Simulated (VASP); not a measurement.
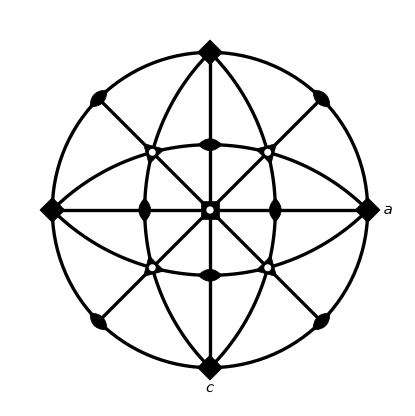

Stereographic projection: heavy lines are mirror planes (a heavy rim: a mirror in the plane of the page); lens, triangle, square and hexagon are 2-, 3-, 4- and 6-fold axes, a lens in an open square is −4, a triangle in an open hexagon −6; thin dashed diameters join the ends of axes that lie in the page; a small open circle marks inversion. The b axis points at the viewer. Computed from the symmetry operations of a computed or model structure of composition WO3.

> Identify the point group and its elements.

m-3m (Oh), order 48, cubic system: three fourfold axes, four threefold axes, six twofold axes, nine mirror planes, an inversion centre.

> Which physical properties does it allow?

It is centrosymmetric, so neither piezoelectric nor pyroelectric; it is not chiral.

Cost: the PBE single point behind this (4 atoms in its input) took 12 s of wall time on one MPI rank of AMD EPYC 9R45 (Zen 5). Command: `mpirun -np 1 vasp_std > vasp.out`. The host was shared with other jobs.
